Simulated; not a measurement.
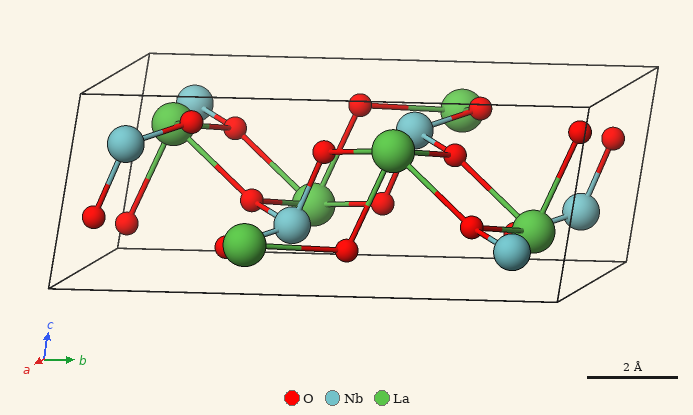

We look at a ball-and-stick model of the crystal slightly off an axis. The box is the conventional unit cell; atoms on or close to its faces, edges and corners are drawn wherever they repeat. Cell: a = 7.42 Å, b = 11.64 Å, c = 5.25 Å, α = 90.00°, β = 130.91°, γ = 90.00°.

Provenance: a structure as deposited in the Crystallography Open Database, scaled to 103.1 % of the listed volume; not relaxed. It went into a calculation with the program.

> Explain the picture.

The material is LaNbO$_{4}$. It takes space group C2/c (No. 15) on a base-centred monoclinic lattice. Cell content: 4 La, 4 Nb, 16 O, that is 4 formula units.

The numbers come from DFT, PAW plane waves, PBE, using wavefunction cutoff 420 eV, k-points about 0.26 Å⁻¹ apart, Fermi-Dirac smearing of 0.1 eV, no spin polarisation.

> What is the band gap, if any?

An insulator at this level, with a gap of 3.75 eV on the k-mesh.

> Give the Bader charge of each element.

La +2.18 e; Nb +2.67 e; O -1.24 to -1.18 e.

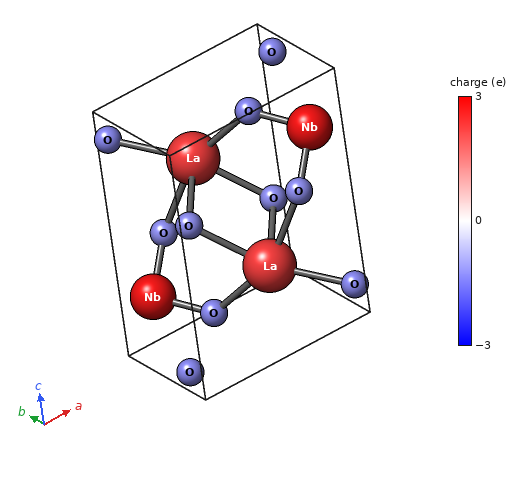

The atoms coloured by those charges. The run's cell of 12 atoms is drawn, so axes and origin can differ from the first picture.

> Is the structure in equilibrium?

No. The largest force is 1.59 eV/Å, on O. The pressure is 1.1 GPa. The stress isn't hydrostatic: its largest component is 3.3 GPa in size.

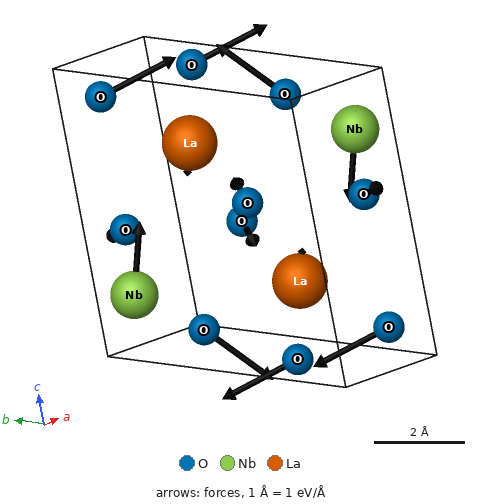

The forces as arrows. The run's cell of 12 atoms is drawn, so axes and origin can differ from the first picture.

Time and hardware: the run behind this (12 atoms in its input) needed 1.8 min of wall time on one thread (processor not recorded). The program was a development build.
